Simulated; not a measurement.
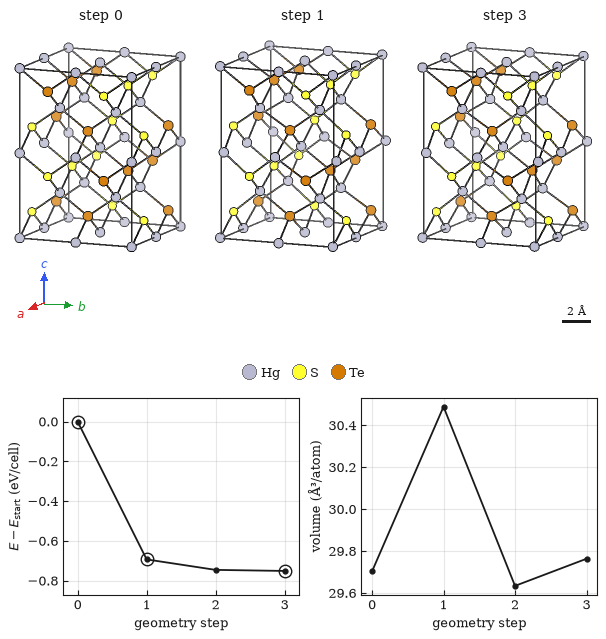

Frames of a relaxation of a crystal of Hg₂TeS (set up in Ima2), marked on the history of the run. Style: ball-and-stick. Shown: the conventional cell (2 times the calculation's cell), slightly off an axis. Lengths and directions refer to the drawn axes.

Case: 4 of 8 Te sites taken by S, cell and atoms relaxed.

These are results of DFT PBEsol, scalar-relativistic, plane waves, PAW, not measurements.

The input:
```yaml
crystal:
  lattice:
    - [-6.1939112819, -6.1939112819, 0.0]
    - [0.0, -6.1939112819, 6.1939112819]
    - [-6.1939112819, 0.0, 6.1939112819]
  atoms:
    - { symbol: Hg, position: [0.0, 0.0, 0.5] }
    - { symbol: Hg, position: [0.5, 0.0, 0.5] }
    - { symbol: Hg, position: [0.0, 0.5, 0.5] }
    - { symbol: Hg, position: [0.5, 0.5, 0.5] }
    - { symbol: Hg, position: [0.0, 0.0, 0.0] }
    - { symbol: Hg, position: [0.5, 0.0, 0.0] }
    - { symbol: Hg, position: [0.0, 0.5, 0.0] }
    - { symbol: Hg, position: [0.5, 0.5, 0.0] }
    - { symbol: S, position: [0.125, 0.125, 0.125] }
    - { symbol: Te, position: [0.625, 0.125, 0.125] }
    - { symbol: S, position: [0.125, 0.625, 0.125] }
    - { symbol: S, position: [0.625, 0.625, 0.125] }
    - { symbol: Te, position: [0.125, 0.125, 0.625] }
    - { symbol: S, position: [0.625, 0.125, 0.625] }
    - { symbol: Te, position: [0.125, 0.625, 0.625] }
    - { symbol: Te, position: [0.625, 0.625, 0.625] }
basis:
  ecutwfc: 420
kpoints:
  mp_grid: { grid: [6, 6, 6] }
hamiltonian:
  xc: pbesol
scf:
  occupations: { method: gaussian, width: 0.1 }
output:
  forces: true
  stress: true
  eigenvalues: true
relax:
  adjacent_minimum: "off"
  f_tol: 0.015
  max_steps: 60
  cell: { stress_tol: 0.15 }
```

Command:
```bash
dft run input.yaml --threads 2 --pin off --max-ram 5120MiB --backend cpu --events-out ev --progress --plain --runs-dir out
```

What happens along the run?

Answer. The run was cut off at its time limit before it had confirmed the relaxation, so the last structure need not be the relaxed one. The largest moves relative to the cell, 0.19 Å, are those of Hg1, Hg4, Hg5 and Hg8. Hg4 goes along [−1 1 0]. Largest moves by element: Hg 0.19 Å, S 0.03 Å, Te 0.02 Å. Cell: a 8.760 → 8.754 Å (−0.1 %), b 8.760 → 8.765 Å (+0.1 %), c 12.388 → 12.413 Å (+0.2 %). Volume +0.2 %. Some distances before and after: Hg2–S14 2.682 → 2.536 Å, Hg6–Te10 2.682 → 2.806 Å, Hg1–Te13 2.682 → 2.794 Å, Hg1–S9 2.682 → 2.575 Å. Bond angles that change, for instance: S9–Hg1–S14 109.5° → 116.9°, Te13–Hg1–Te15 109.5° → 102.6°, Hg1–S14–Hg6 109.5° → 115.3°. The space group stays Ima2 (No. 46). Over 3 geometry steps the energy falls by 0.751 eV per cell of the calculation. The largest force component goes from 1.2 to 0.026 eV/Å. The pressure goes from 1.09 to 0.01 GPa. From step 0 to 1: Hg atoms move most (0.20 Å), volume +2.6 %, energy −0.693 eV per cell of the calculation. From step 1 to 3: Hg atoms move most (0.03 Å), volume −2.4 %, energy −57.9 meV per cell of the calculation.

Timing: the PBEsol cell relaxation behind this (16 atoms in its input) was stopped at its time limit after 21 min of wall time on 2 threads of Arm Neoverse V1, with a peak memory of 2.5 GiB. The host was shared with other jobs. The program was a development build.
